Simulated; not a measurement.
The structure in question:

```yaml
crystal:
  lattice:
    - [2.81890, 0.00000, 0.00000]
    - [-1.40945, 2.44124, 0.00000]
    - [0.00000, 0.00000, 5.45560]
  atoms:
    - { symbol: Ti, position: [0.33333, 0.66667, 0.25000] }
    - { symbol: Ti, position: [0.66667, 0.33333, 0.75000] }
    - { symbol: O, position: [0.00000, 0.00000, 0.00000] }
    - { symbol: O, position: [0.00000, 0.00000, 0.50000] }
```

Say what kind of structure these coordinates give.

The stoichiometry is TiO. The space group is P6_3/mmc (No. 194); the lattice is primitive hexagonal. The structure is of the kind named anti-NiAs type. In the cell are 2 Ti, 2 O, which makes 2 formula units. Each Ti is bonded to six Ti and six O (2.82 Å to Ti, 2.12 Å to O). O bonds to six Ti in a distorted octahedral arrangement at 2.12 Å. Not all metal-metal contacts are counted. The bonds build a three-dimensional framework.

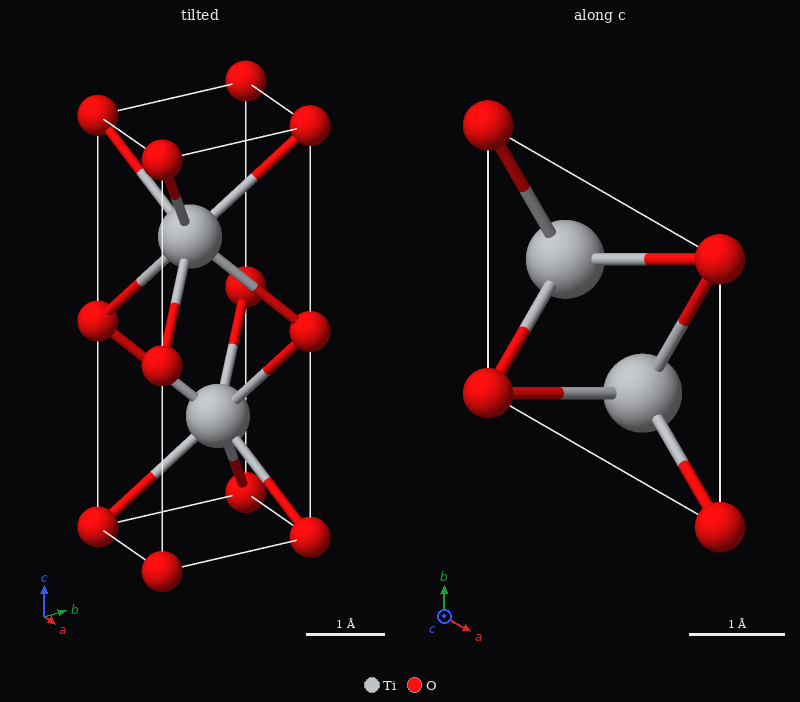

Ball-and-stick drawing of the structure, looking slightly off an axis and along the c axis. Atoms at the boundary of the conventional unit cell (the box) are drawn once for each face, edge or corner they touch. Colours: titanium light grey, oxygen red.

The cell started as a structure listed in the Materials Project. A relaxation with the program, DFT PBEsol, scalar-relativistic, plane waves, PAW gave the geometry drawn.

Time and hardware: the PBEsol cell relaxation behind this (4 atoms in its input) took 4.3 min (wall time) on one thread of Intel Xeon Platinum 8259CL (Skylake/Cascade Lake), with a peak memory of 0.64 GiB. Command: `dft run input.yaml --threads 1 --pin off --max-ram 2560MiB --backend cpu --events-out ev --progress --plain --runs-dir out`. The host was shared, so the time is rough. The program was a development build.
